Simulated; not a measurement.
YbCd15Te16 (cell with a defect)

The calculation's input:

```
crystal:
  lattice:
    - [6.620040484, 6.620040484, -6.620040484]
    - [-6.620040484, -6.620040484, -6.620040484]
    - [-6.620040484, 6.620040484, 6.620040484]
  atoms:
    - { symbol: Yb, position: [0.25, 0.75, 0.0] }
    - { symbol: Cd, position: [0.5, 0.5, 0.0] }
    - { symbol: Cd, position: [0.75, 0.25, 0.0] }
    - { symbol: Cd, position: [0.75, 0.75, 0.5] }
    - { symbol: Cd, position: [0.0, 0.75, 0.25] }
    - { symbol: Cd, position: [0.25, 0.5, 0.25] }
    - { symbol: Cd, position: [0.5, 0.25, 0.25] }
    - { symbol: Cd, position: [0.75, 0.0, 0.25] }
    - { symbol: Cd, position: [0.0, 0.0, 0.0] }
    - { symbol: Cd, position: [0.5, 0.75, 0.75] }
    - { symbol: Cd, position: [0.75, 0.5, 0.75] }
    - { symbol: Cd, position: [0.0, 0.5, 0.5] }
    - { symbol: Cd, position: [0.25, 0.25, 0.5] }
    - { symbol: Cd, position: [0.5, 0.0, 0.5] }
    - { symbol: Cd, position: [0.0, 0.25, 0.75] }
    - { symbol: Cd, position: [0.25, 0.0, 0.75] }
    - { symbol: Te, position: [0.25, 0.5, 0.0] }
    - { symbol: Te, position: [0.5, 0.25, 0.0] }
    - { symbol: Te, position: [0.75, 0.0, 0.0] }
    - { symbol: Te, position: [0.75, 0.5, 0.5] }
    - { symbol: Te, position: [0.0, 0.5, 0.25] }
    - { symbol: Te, position: [0.25, 0.25, 0.25] }
    - { symbol: Te, position: [0.5, 0.0, 0.25] }
    - { symbol: Te, position: [0.75, 0.75, 0.25] }
    - { symbol: Te, position: [0.0, 0.75, 0.0] }
    - { symbol: Te, position: [0.5, 0.5, 0.75] }
    - { symbol: Te, position: [0.75, 0.25, 0.75] }
    - { symbol: Te, position: [0.0, 0.25, 0.5] }
    - { symbol: Te, position: [0.25, 0.0, 0.5] }
    - { symbol: Te, position: [0.5, 0.75, 0.5] }
    - { symbol: Te, position: [0.0, 0.0, 0.75] }
    - { symbol: Te, position: [0.25, 0.75, 0.75] }
  host:
    lattice:
      - [0.0, 3.310020242, 3.310020242]
      - [3.310020242, 0.0, 3.310020242]
      - [3.310020242, 3.310020242, 0.0]
    atoms:
      - { symbol: Cd, position: [0.0, 0.0, 0.0] }
      - { symbol: Te, position: [0.25, 0.25, 0.25] }
basis:
  ecutwfc: 420
  xc_grid: 2
kpoints:
  mp_grid: { grid: [2, 2, 2], shift: [0.5, 0.5, 0.5] }
hamiltonian:
  xc: pbe
  hubbard: { sites: [{ species: Yb, l: f, u_eff: 6.0 }] }
scf:
  occupations: { method: gaussian, width: 0.02 }
output:
  forces: true
  stress: false
  eigenvalues: true
  charged_corrections:
    defect_position: [0.25, 0.75, 0.0]
    epsilon: [[12.6122, 0.0, 0.0], [0.0, 12.6122, 0.0], [0.0, 0.0, 12.6122]]
  write_density: true
  write_potential: true
  elf: true
  volumetric_format: npy
relax:
  adjacent_minimum: "off"
  f_tol: 0.03
  max_steps: 40
```

Launched as:

```sh
dft run input.yaml --threads 8 --pin off --max-ram 16384MiB --backend cpu --events-out ev --progress --plain --runs-dir out
```

The fields are those of the run's last geometry, not of the input's.

Computed without spin polarisation; Hubbard U of 6 eV on Yb f only.

Computed with DFT PBE+U, scalar-relativistic, plane waves, PAW.

In a PAW calculation such maps are meaningful between the atoms, not at the nuclei.

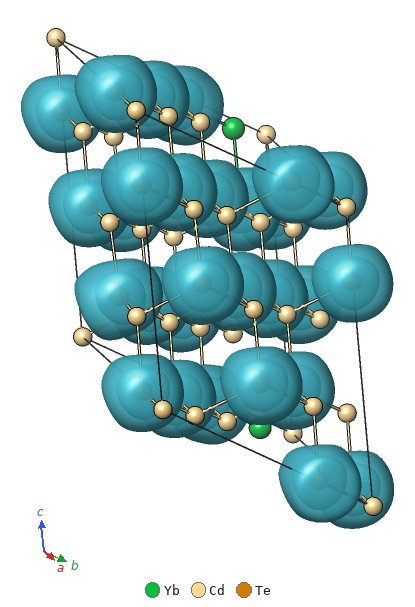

Figure 1. Isosurface of the ELF at 0.55 (cyan), seen slightly off an axis. Core shells and regions of very low density are left out. Sticks mark near contacts.

Question: Identify the bonds, lone pairs and shells in this picture.

Answer: The ELF exceeds this value in 16 regions wrapped around Te (the valence shell of each), counted in one cell of 32 atoms. Any copies at cell faces, edges or corners count once. Along the contacts the grid gives the following. Cd–Te (2.85 Å): the ELF peaks at about 0.65 in the valence shell of Te, 1.2 Å from its nucleus, and drops to about 0.15 between the two atoms. Yb–Te (3.04 Å): the ELF peaks at about 0.75 in the valence shell of Te, 1.3 Å from its nucleus, and is about 0.50 at the midpoint.

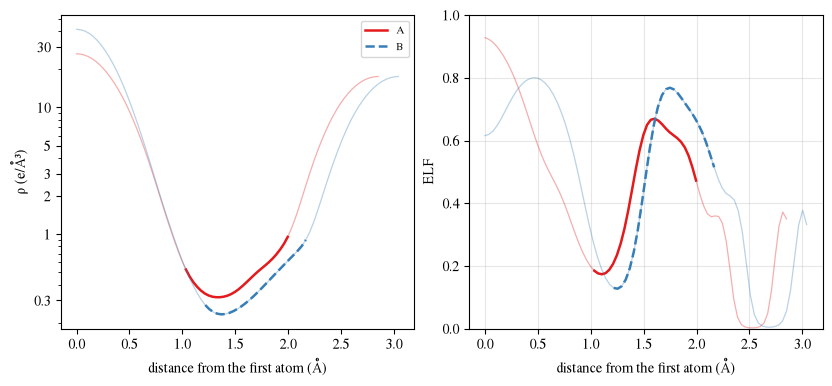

Figure 2. Valence pseudo-density and ELF along straight lines between neighbouring atoms. Thin, pale parts lie inside the atomic spheres.

Question: Which curve belongs to which contact (Cd–Te and Yb–Te)? The first atom named is at distance zero.

Answer: Curve A: Cd–Te (2.85 Å): ρ is about 0.33 e/Å³ halfway; the ELF peaks at about 0.65 in the valence shell of Te, 1.2 Å from its nucleus, and drops to about 0.15 between the two atoms. Curve B: Yb–Te (3.04 Å): ρ is about 0.26 e/Å³ halfway; the ELF peaks at about 0.75 in the valence shell of Te, 1.3 Å from its nucleus, and is about 0.50 at the midpoint.

Question: Does the calculation make it a metal, or give it a gap?

Answer: It is gapped, with a Kohn–Sham gap of 2.2 eV on the k-point mesh, an upper bound to the gap of this method.

Cost: the PBE+U relaxation behind this (32 atoms in its input) took 1.7 min (wall time) on 8 threads of Arm Neoverse V2, with a peak memory of 4 GiB. The machine was shared, and the program was a development build.
